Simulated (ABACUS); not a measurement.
# Geometry relaxation of HfO2 (part 2 of 2)

The same run, continued: HfO2 (3 atoms in the cell); Kohn-Sham DFT of a periodic cell, PBE, SG15 ONCV 1.2 PBE, no spin polarisation (ABACUS 3.10.1); cutoff 1360.57 eV, 8×8×8 k-mesh, fermi-dirac of 0.05 eV. The structure derives from an entry of the Crystallography Open Database. The settings are looser than a standard set-up, so the numbers are not reference values.

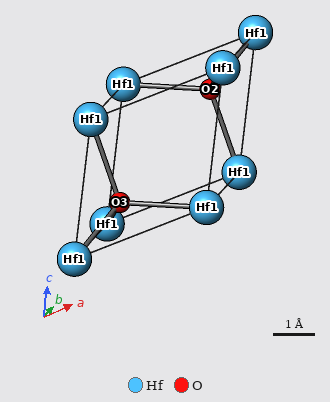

The geometry at step 1 of the log (ball-and-stick view of the cell of the calculation, seen slightly off an axis; atoms are numbered from 1 in the order of the input).

## What the program printed, continued
```
----------------------------------------------------------
     Energy           Rydberg                 eV
----------------------------------------------------------
 E_KohnSham     -511.5504403733      -6960.0008034863
 E_Harris       -511.5504020081      -6960.0002815014
 E_Fermi        1.5270962493         20.7772103847
----------------------------------------------------------

 LCAO ALGORITHM --------------- ION=   1  ELEC=   9--------------------------------

 Density error is 2.1037860105e-07
----------------------------------------------------------
     Energy           Rydberg                 eV
----------------------------------------------------------
 E_KohnSham     -511.5504403733      -6960.0008034863
 E_Harris       -511.5504299208      -6960.0006612727
 E_Fermi        1.5270966760         20.7772161910
----------------------------------------------------------

 LCAO ALGORITHM --------------- ION=   1  ELEC=  10--------------------------------

 Density error is 9.67940725539e-10
----------------------------------------------------------
     Energy           Rydberg                 eV
----------------------------------------------------------
 E_KohnSham     -511.5504403733      -6960.0008034863
 E_KS(sigma->0) -511.5504403733      -6960.0008034863
 E_Harris       -511.5504404370      -6960.0008043521
 E_band         10.5768431248        143.9053333492
 E_one_elec     -169.6061684216      -2307.6103064821
 E_Hartree      124.5446680239       1694.5171406435
 E_xc           -52.9227614138       -720.0511091218
 E_Ewald        -413.5661785618      -5626.8565285259
 E_entropy(-TS) -0.0000000000        -0.0000000000
 E_descf        0.0000000000         0.0000000000
 E_exx          0.0000000000         0.0000000000
 E_Fermi        1.5270966495         20.7772158294
----------------------------------------------------------

 charge density convergence is achieved
 final etot is -6960.0008035 eV
 EFERMI = 20.777215829 eV

 STATE ENERGY(eV) AND OCCUPATIONS    NSPIN == 1
 1/29 kpoint (Cartesian) = 0.0000 0.0000 0.0000 (959 pws)
       1       -43.2394     0.00390625
       2       -11.7089     0.00390625
       3       -11.7089     0.00390625
       4       -11.7089     0.00390625
       5       0.436557     0.00390625
       6        3.48999     0.00390625
       7        6.92745     0.00390625
       8        6.92745     0.00390625
       9        6.92745     0.00390625
      10        7.02261     0.00390625
      11        7.02261     0.00390625
      12        7.02261     0.00390625
      13        7.33214     0.00390625
      14        13.5087     0.00390625
      15        13.5087     0.00390625
      16        13.5087     0.00390625
      17        18.8973     0.00390625
      18        18.8973     0.00390625
      19        18.8973     0.00390625
      20        21.9140    5.21907e-13
      21        21.9140    5.21907e-13
      22        24.6107    1.97026e-36
      23        29.1883    3.42128e-76

 2/29 kpoint (Cartesian) = 0.024372 0.024372 0.024372 (959 pws)
       1       -43.2378      0.0312500
       2       -11.7638      0.0312500
       3       -11.7152      0.0312500
       4       -11.7152      0.0312500
       5       0.629923      0.0312500
       6        3.31470      0.0312500
       7        6.93012      0.0312500
       8        6.93012      0.0312500
       9        6.93117      0.0312500
      10        7.01804      0.0312500
      11        7.01804      0.0312500
      12        7.02274      0.0312500
      13        7.27304      0.0312500
      14        13.6612      0.0312500
      15        13.6612      0.0312500
      16        14.0187      0.0312500
      17        18.3673      0.0312500
      18        18.4641      0.0312500
      19        18.4641      0.0312500
      20        22.3155    1.35956e-15
      21        22.3155    1.35956e-15
      22        25.3527    5.65750e-42
      23        28.8872    1.12813e-72

 3/29 kpoint (Cartesian) = 0.048744 0.048744 0.048744 (963 pws)
       1       -43.2338      0.0312500
       2       -11.8924      0.0312500
       3       -11.7305      0.0312500
       4       -11.7305      0.0312500
       5        1.10315      0.0312500
       6        2.95909      0.0312500
       7        6.93620      0.0312500
       8        6.93620      0.0312500
       9        6.94360      0.0312500
      10        7.00821      0.0312500
      11        7.00821      0.0312500
      12        7.02305      0.0312500
      13        7.17484      0.0312500
      14        14.0380      0.0312500
      15        14.0380      0.0312500
      16        15.1761      0.0312500
      17        17.3301      0.0312500
      18        17.8386      0.0312500
      19        17.8386      0.0312500
      20        22.7967    8.98499e-20
      21        22.7967    8.98499e-20
      22        26.9587    6.35683e-56
      23        28.1172    5.50695e-66

 4/29 kpoint (Cartesian) = 0.073116 0.073116 0.073116 (971 pws)
       1       -43.2298      0.0312500
       2       -12.0158      0.0312500
       3       -11.7456      0.0312500
       4       -11.7456      0.0312500
       5        1.54565      0.0312500
       6        2.77959      0.0312500
       7        6.94132      0.0312500
       8        6.94132      0.0312500
       9        6.96336      0.0312500
      10        7.00049      0.0312500
      11        7.00049      0.0312500
      12        7.02336      0.0312500
      13        7.11507      0.0312500
      14        14.3972      0.0312500
      15        14.3972      0.0312500
      16        16.3090      0.0312500
      17        16.4638      0.0312500
      18        17.6204      0.0312500
      19        17.6204      0.0312500
      20        22.7594    1.89478e-19
      21        22.7594    1.89478e-19
      22        26.4303    2.47273e-51
      23        28.2113    8.37931e-67

 5/29 kpoint (Cartesian) = 0.097487 0.097487 0.097487 (966 pws)
       1       -43.2282      0.0156250
       2       -12.0656      0.0156250
       3       -11.7518      0.0156250
       4       -11.7518      0.0156250
       5        1.66358      0.0156250
       6        2.86992      0.0156250
       7        6.94297      0.0156250
       8        6.94297      0.0156250
       9        6.97519      0.0156250
      10        6.99810      0.0156250
      11        6.99810      0.0156250
      12        7.02349      0.0156250
      13        7.10111      0.0156250
      14        14.5234      0.0156250
      15        14.5234      0.0156250
      16        15.9358      0.0156250
      17        17.0696      0.0156250
      18        17.6725      0.0156250
      19        17.6725      0.0156250
      20        22.5694    4.23981e-18
      21        22.5694    4.23981e-18
      22        25.4502    4.02893e-43
      23        28.0823    5.53012e-66

 6/29 kpoint (Cartesian) = 0.0000 0.0000 0.048744 (954 pws)
       1       -43.2372      0.0234375
       2       -11.7676      0.0234375
       3       -11.7246      0.0234375
       4       -11.7246      0.0234375
       5       0.697675      0.0234375
       6        3.25597      0.0234375
       7        6.93109      0.0234375
       8        6.93109      0.0234375
       9        6.93234      0.0234375
      10        7.01827      0.0234375
      11        7.01827      0.0234375
      12        7.01908      0.0234375
      13        7.25588      0.0234375
      14        13.6798      0.0234375
      15        13.6798      0.0234375
      16        14.2819      0.0234375
      17        17.2984      0.0234375
      18        18.8927      0.0234375
      19        18.8927      0.0234375
      20        22.0962    8.19940e-14
      21        22.5447    1.04187e-17
      22        25.5792    4.57740e-44
      23        28.8837    9.06794e-73

[... levels at 23 further k points ...]

 correction force for each atom along direction 1 is 1.02603e-14
 correction force for each atom along direction 2 is 1.36604e-14
 correction force for each atom along direction 3 is -1.78463e-14
------------------------------------------------------------------------------------------
 TOTAL-FORCE (eV/Angstrom)
------------------------------------------------------------------------------------------
                       Hf1         0.0000000000         0.0000000000         0.0000000000
                        O1         0.0000000000         0.0000000000         0.0000000000
                        O2         0.0000000000         0.0000000000         0.0000000000
------------------------------------------------------------------------------------------

----------------------------------------------------------------
 TOTAL-STRESS (KBAR)
----------------------------------------------------------------
         0.1483718569        -0.0000000000         0.0000000000
         0.0000000000         0.1483718569        -0.0000000000
         0.0000000000        -0.0000000000         0.1483718569
----------------------------------------------------------------
 TOTAL-PRESSURE: 0.148372 KBAR

 --------------------------------------------
 !FINAL_ETOT_IS -6960.0008034862621571 eV
 --------------------------------------------
```

## File opt.log
```
       Step          Energy          fmax
LBFGS:    0    -6959.999049        0.148379
LBFGS:    1    -6959.999831        0.109650
LBFGS:    2    -6960.000803        0.001041
```

## Standard output
```
ABACUS v3.10.1

               Atomic-orbital Based Ab-initio Computation at UStc

%%%%%%%%%%%%%%%%%%%%%%%%%%%%%%%%%%%%%%%%%%%%%%%%%%%%%%%%%%%%%%%%%%%%%%%%%%%%%%%%%%%%%%%%%%%%%%%%%%%%%%%%%
 Warning: the number of valence electrons in pseudopotential > 4 for Hf: [Xe] 4f14 5d2 6s2
 Pseudopotentials with additional electrons can yield (more) accurate outcomes, but may be less efficient.
 If you're confident that your chosen pseudopotential is appropriate, you can safely ignore this warning.
%%%%%%%%%%%%%%%%%%%%%%%%%%%%%%%%%%%%%%%%%%%%%%%%%%%%%%%%%%%%%%%%%%%%%%%%%%%%%%%%%%%%%%%%%%%%%%%%%%%%%%%%%

 UNIFORM GRID DIM        : 45 * 45 * 45
 UNIFORM GRID DIM(BIG)   : 15 * 15 * 15
 ---------------------------------------------------------
 Self-consistent calculations for electrons
 ---------------------------------------------------------
 SPIN    KPOINTS         PROCESSORS  THREADS     NBASE
 1       29              4           4           25
 ---------------------------------------------------------
 Use Systematically Improvable Atomic bases
 ---------------------------------------------------------
 ELEMENT ORBITALS        NBASE       NATOM       XC
 Hf      2s1p1d1f-8au    17          1
 O       1s1p-6au        4           2
 ---------------------------------------------------------
 Initial plane wave basis and FFT box
 ---------------------------------------------------------
 -------------------------------------------
 SELF-CONSISTENT :
 -------------------------------------------
 START CHARGE      : atomic
 ITER       ETOT/eV          EDIFF/eV         DRHO
 GE1     -6.95310988e+03   0.00000000e+00   1.1228e-01
 GE2     -6.95631334e+03  -3.20345966e+00   8.4759e-02
 GE3     -6.95986038e+03  -3.54704148e+00   2.2870e-02
 GE4     -6.96000085e+03  -1.40465808e-01   3.5176e-03
 GE5     -6.96000082e+03   2.98042269e-05   5.2376e-04
 GE6     -6.96000078e+03   3.74291562e-05   2.5520e-04
 GE7     -6.96000080e+03  -2.17284419e-05   1.4039e-05
 GE8     -6.96000080e+03  -5.98321102e-08   4.4587e-07
 GE9     -6.96000080e+03  -1.31477046e-11   2.1038e-07
 GE10    -6.96000080e+03   2.55220149e-11   9.6794e-10
----------------------------------------------------------------
 TOTAL-STRESS (KBAR)
----------------------------------------------------------------
         0.1483718569        -0.0000000000         0.0000000000
         0.0000000000         0.1483718569        -0.0000000000
         0.0000000000        -0.0000000000         0.1483718569
----------------------------------------------------------------
 TOTAL-PRESSURE: 0.148372 KBAR
```

## Trajectory as extended XYZ (Å, eV, eV/Å), 3 frames, from step=0 to step=2
```
3
Lattice="0.0000 2.5575 2.5575 2.5575 0.0000 2.5575 2.5575 2.5575 0.0000" Properties=species:S:1:pos:R:3:forces:R:3 step=0 energy=-6959.99905 pressure_GPa=2.13
Hf    0.0000    0.0000    0.0000    0.0000   0.0000   0.0000
O     3.8363    3.8363    3.8363    0.0000   0.0000   0.0000
O     1.2788    1.2788    1.2788    0.0000   0.0000   0.0000
3
Lattice="0.0000 2.5593 2.5593 2.5593 0.0000 2.5593 2.5593 2.5593 0.0000" Properties=species:S:1:pos:R:3:forces:R:3 step=1 energy=-6959.99983 pressure_GPa=1.57
Hf    0.0000    0.0000    0.0000    0.0000   0.0000   0.0000
O     3.8390    3.8390    3.8390    0.0000   0.0000   0.0000
O     1.2797    1.2797    1.2797    0.0000   0.0000   0.0000
3
Lattice="0.0000 2.5644 2.5644 2.5644 0.0000 2.5644 2.5644 2.5644 0.0000" Properties=species:S:1:pos:R:3:forces:R:3 step=2 energy=-6960.00080 pressure_GPa=0.01
Hf    0.0000    0.0000    0.0000    0.0000   0.0000   0.0000
O     3.8466    3.8466    3.8466    0.0000   0.0000   0.0000
O     1.2822    1.2822    1.2822    0.0000   0.0000   0.0000
```

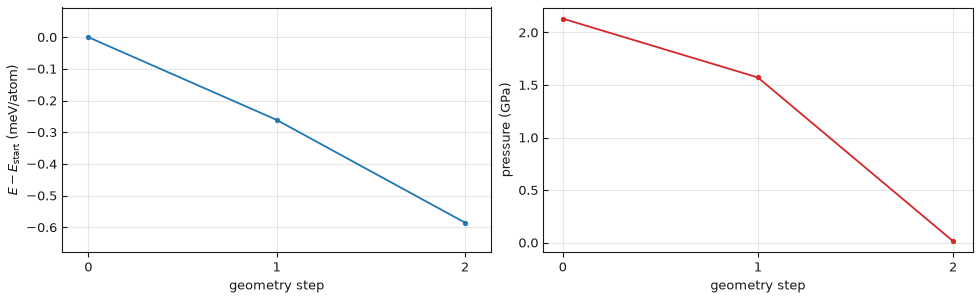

Progress of the relaxation, step by step (steps are counted from 0). Over 2 geometry steps the energy falls by 0.6 meV per atom. All forces vanish by symmetry, so only the cell relaxes. Pressure: 2.13 GPa at the start and 0.01 GPa at the end. No atom moves by more than 0.005 Å relative to the cell. 

This output came from the following input.

## Input file
```python
"""Relaxation by an ASE optimiser with ABACUS as a small file-based calculator."""
import re
import subprocess
import numpy as np
from ase.calculators.calculator import Calculator, all_changes
from ase.filters import FrechetCellFilter
from ase.io import read
from ase.optimize import LBFGS
from ase.stress import full_3x3_to_voigt_6_stress
from ase.units import Bohr, GPa

atoms = read("POSCAR")
atoms = atoms[(-atoms.numbers).argsort(kind="stable")]  # ABACUS lists atoms element by element
pseudo = {'Hf': 'Hf_ONCV_PBE-1.2.upf', 'O': 'O_ONCV_PBE-1.2.upf'}
orbital = {'Hf': 'Hf_confined-atom_8au_2s1p1d1f.orb', 'O': 'O_confined-atom_6au_1s1p.orb'}
magmoms = None
kmesh = [8, 8, 8]
params = {
    'suffix': 'HfO2',
    'calculation': 'scf',
    'basis_type': 'lcao',
    'pseudo_dir': './',
    'orbital_dir': './',
    'symmetry': 1,
    'dft_functional': 'pbe',
    'ecutwfc': 100,
    'pseudo_rcut': 10,
    'nspin': 1,
    'nbands': 23,
    'ks_solver': 'genelpa',
    'smearing_method': 'fd',
    'smearing_sigma': 0.00367493,
    'scf_thr': 1e-07,
    'scf_nmax': 100,
    'mixing_type': 'broyden',
    'mixing_beta': 0.7,
    'cal_force': 1,
    'cal_stress': 1,
    'out_mul': 1,
}


def write_input(atoms):
    symbols = atoms.get_chemical_symbols()
    elements = list(dict.fromkeys(symbols))
    lines = ["ATOMIC_SPECIES"] + [f"{e} {atoms.get_masses()[symbols.index(e)]:.4f} {pseudo[e]}" for e in elements]
    if orbital:
        lines += ["", "NUMERICAL_ORBITAL"] + [orbital[e] for e in elements]
    lines += ["", "LATTICE_CONSTANT", f"{1 / Bohr:.10f}", "", "LATTICE_VECTORS"]
    lines += [" ".join(f"{x:.10f}" for x in v) for v in atoms.cell]
    lines += ["", "ATOMIC_POSITIONS", "Direct"]
    for e in elements:
        lines += ["", e, "0.0", str(symbols.count(e))]
        for i, p in enumerate(atoms.get_scaled_positions(wrap=False)):
            if symbols[i] == e:
                mag = "" if magmoms is None else " mag " + " ".join(str(x) for x in (magmoms[i] if isinstance(magmoms[i], list) else [magmoms[i]]))
                lines.append(" ".join(f"{x:.10f}" for x in p) + " 1 1 1" + mag)
    open("STRU", "w").write("\n".join(lines) + "\n")
    open("KPT", "w").write("K_POINTS\n0\nGamma\n%d %d %d 0 0 0\n" % tuple(kmesh))
    open("INPUT", "w").write("INPUT_PARAMETERS\n" + "".join(f"{k:<20s}{v}\n" for k, v in params.items()))


class Abacus(Calculator):
    implemented_properties = ["energy", "free_energy", "forces", "stress"]

    def calculate(self, atoms=None, properties=("energy",), system_changes=all_changes):
        super().calculate(atoms, properties, system_changes)
        write_input(self.atoms)
        subprocess.run(['mpirun', '-np', '4', 'abacus'], check=True)
        log = open("OUT.HfO2/running_scf.log").read()
        if "charge density convergence is achieved" not in log:
            raise RuntimeError("SCF not converged")
        rows = lambda title, n: np.array([l.split()[-3:] for l in log.split(title)[-1].split("\n")[2:2 + n]], float)
        energy = float(re.findall(r"FINAL_ETOT_IS (\S+)", log)[-1])
        stress = -rows("TOTAL-STRESS", 3) / 10 * GPa  # ABACUS prints kbar, compression positive
        self.results = dict(energy=energy, free_energy=energy, forces=rows("TOTAL-FORCE", len(self.atoms)), stress=full_3x3_to_voigt_6_stress(stress))


atoms.calc = Abacus()
opt = LBFGS(FrechetCellFilter(atoms), logfile="opt.log", trajectory="relax.traj")
print("optimiser converged:", opt.run(fmax=0.01, steps=60))
```

## File POSCAR
```
HfO2
1.0
    0.0000000000      2.5575000000      2.5575000000
    2.5575000000      0.0000000000      2.5575000000
    2.5575000000      2.5575000000      0.0000000000
Hf O
1 2
Direct
    0.0000000000      0.0000000000      0.0000000000
    0.7500000000      0.7500000000      0.7500000000
    0.2500000000      0.2500000000      0.2500000000
```

## File INPUT
```
INPUT_PARAMETERS
suffix              HfO2
calculation         scf
basis_type          lcao
pseudo_dir          ./
orbital_dir         ./
symmetry            1
dft_functional      pbe
ecutwfc             100
pseudo_rcut         10
nspin               1
nbands              23
ks_solver           genelpa
smearing_method     fd
smearing_sigma      0.00367493
scf_thr             1e-07
scf_nmax            100
mixing_type         broyden
mixing_beta         0.7
cal_force           1
cal_stress          1
out_mul             1
```

## File STRU
```
ATOMIC_SPECIES
Hf 178.4900 Hf_ONCV_PBE-1.2.upf
O 15.9990 O_ONCV_PBE-1.2.upf

NUMERICAL_ORBITAL
Hf_confined-atom_8au_2s1p1d1f.orb
O_confined-atom_6au_1s1p.orb

LATTICE_CONSTANT
1.8897261258

LATTICE_VECTORS
0.0000000000 2.5644325831 2.5644325831
2.5644325831 0.0000000000 2.5644325831
2.5644325831 2.5644325831 0.0000000000

ATOMIC_POSITIONS
Direct

Hf
0.0
1
0.0000000000 0.0000000000 -0.0000000000 1 1 1

O
0.0
2
0.7500000000 0.7500000000 0.7500000000 1 1 1
0.2500000000 0.2500000000 0.2500000000 1 1 1
```

## File KPT
```
K_POINTS
0
Gamma
8 8 8 0 0 0
```

Run as:
```bash
OMP_NUM_THREADS=1 python run_abacus.py > log
```

## Summary

```tsv
quantity	value
outcome	converged
space group (tolerance 0.01 Å)	Fm-3m (225)
electrons treated	38
free energy	−6960.0008 eV
Fermi energy	20.777 eV
gap on the k-point mesh	2.36 eV
pressure	0.01 GPa
final volume	33.73 Å³
largest force (length of the vector) at the end	under 0.001 eV/Å
final cell	a = 3.627 Å, b = 3.627 Å, c = 3.627 Å, α = 60.00°, β = 60.00°, γ = 60.00°
hardware	4 threads of AMD EPYC (Zen 5), 16 GiB of memory available, shared host
```

The settings depart from the standard set-up of this series, which can bear on the numbers. Points of doubt noted for this run: home made orbitals. Spin–orbit coupling is left out, which matters for Hf.
